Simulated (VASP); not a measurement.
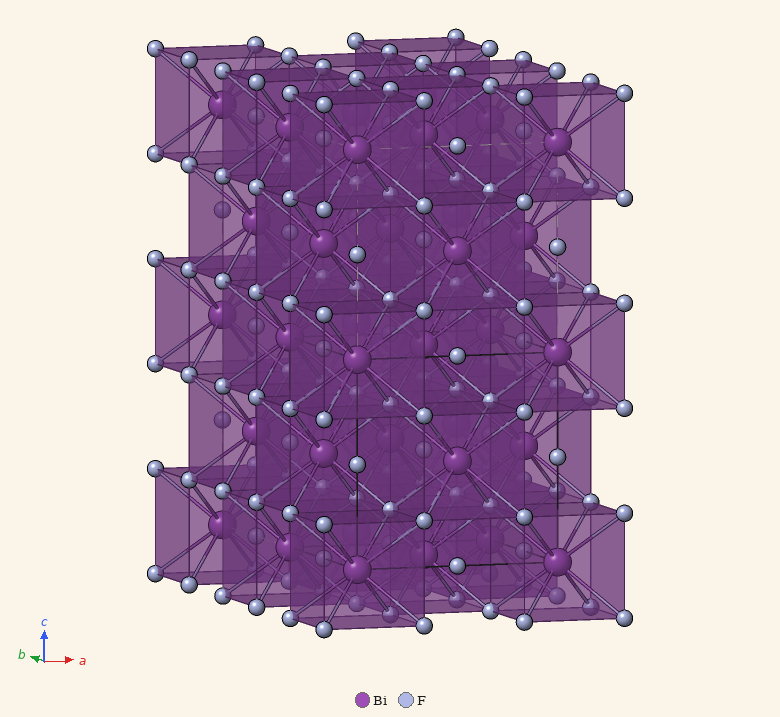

Polyhedra are drawn about Bi (bonds: Bi–F below 2.7 Å); other atoms are plain spheres.

BiF3 (space group Fm-3m, No. 225). Coordinates: a cell listed in the Materials Project, as set up for an electronic-structure calculation.

**What figure surrounds each Bi atom, and what does it share with the other drawn polyhedra?**

Bi: BiF8 cube, sharing edges with twelve neighbours.

**How do these polyhedra hang together as a whole?**

They form a three-dimensional framework of edge-sharing cubes.

Timing: the PBE single point behind this (4 atoms in its input) needed 86 s of wall time on one MPI rank of AMD EPYC 7571. The command was `mpirun -np 1 vasp_std > vasp.out`. The host was shared with other jobs, which can slow a run.
